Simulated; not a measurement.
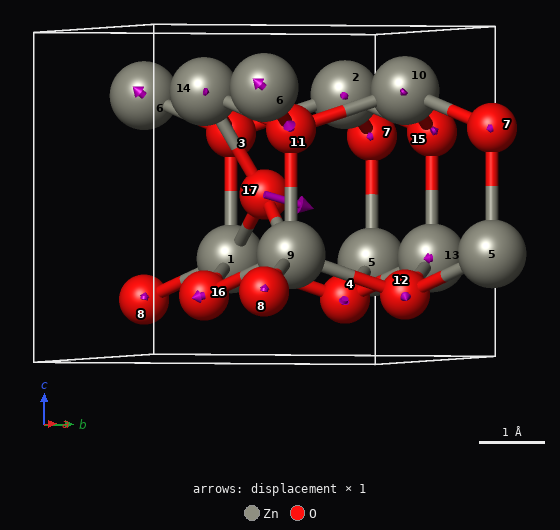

A relaxation of a defect cell of composition Zn₈O₉. The starting structure is drawn; purple arrows show the displacements, at their true length.

Style: ball-and-stick. Shown: the cell of the calculation (origin shifted), from a free direction.

It is an interstitial O in P6_3mc ZnO. The run was meant to prepare an end point of a later path (interstitial hop) calculation, from a guessed geometry; whether the relaxed structure still is that end point isn't judged here.

Level of theory: DFT PBEsol, scalar-relativistic, plane waves, PAW.

Input file:
```yaml
crystal:
  lattice:
    - [-3.219, -5.575472, 0.0]
    - [4.8285, -2.787736, 0.0]
    - [0.0, 0.0, 5.1489]
  atoms:
    - { symbol: Zn, position: [0.5, 0.3333333, 0.0] }
    - { symbol: Zn, position: [0.5, 0.6666667, 0.5] }
    - { symbol: O, position: [0.5, 0.3333333, 0.3816] }
    - { symbol: O, position: [0.5, 0.6666667, 0.8816] }
    - { symbol: Zn, position: [0.25, 0.8333333, 0.0] }
    - { symbol: Zn, position: [0.25, 0.1666667, 0.5] }
    - { symbol: O, position: [0.25, 0.8333333, 0.3816] }
    - { symbol: O, position: [0.25, 0.1666667, 0.8816] }
    - { symbol: Zn, position: [0.0, 0.3333333, 0.0] }
    - { symbol: Zn, position: [0.0, 0.6666667, 0.5] }
    - { symbol: O, position: [0.0, 0.3333333, 0.3816] }
    - { symbol: O, position: [0.0, 0.6666667, 0.8816] }
    - { symbol: Zn, position: [0.75, 0.8333333, 0.0] }
    - { symbol: Zn, position: [0.75, 0.1666667, 0.5] }
    - { symbol: O, position: [0.75, 0.8333333, 0.3816] }
    - { symbol: O, position: [0.75, 0.1666667, 0.8816] }
    - { symbol: O, position: [0.7539215, 0.3420202, 0.1892303], spin: 1.0 }
magnetization:
  spin_polarized: true
basis:
  ecutwfc: 420.0
kpoints:
  mp_grid: { grid: [2, 2, 2] }
hamiltonian:
  xc: pbesol
scf:
  occupations: { method: fermi_dirac, width: 0.05 }
  lower_state_search: "off"
relax:
  f_tol: 0.03
  max_steps: 60
  adjacent_minimum: "off"
output:
  write_density: true
  write_potential: true
  elf: true
  volumetric_format: npy
```

Launched with:
```bash
dft run input.yaml --threads 2 --pin off --max-ram 5120MiB --backend cpu --events-out ev --progress --plain --runs-dir out
```

Q: Describe the change and its energy.

A: After 7 geometry steps the energy has fallen by 2.474 eV per cell of the calculation. The largest force component goes from 4 to 0.023 eV/Å. The largest move is that of O17, 0.84 Å along [0 3 −1]. Largest moves by element: O 0.84 Å, Zn 0.23 Å. The lattice vectors keep their values. Among the contacts that change: Zn13–O17 2.908 → 1.945 Å, Zn14–O17 1.875 → 2.485 Å, Zn1–O16 1.956 → 2.059 Å, Zn9–O17 1.861 → 1.949 Å. New near contacts form, among them: Zn13–O17 (2.91 → 1.94 Å). Near contacts open, among them: Zn14–O17 (1.88 → 2.48 Å). Among the angles between lasting bonds that change: O8–Zn1–O17 151.4° → 175.0°, O4–Zn1–O17 97.8° → 76.3°, O16–Zn1–O17 57.7° → 75.2°. Cost: 56 s on 2 threads of Intel(R) Xeon(R) Platinum 8488C (Sapphire Rapids), on a shared host, peak memory 0.71 GiB.

Limits of the set-up: the k-point mesh may be coarse for a cell with partly filled bands; the periodic images lie only 5.1 Å apart, so the values are limited by the cell's size.
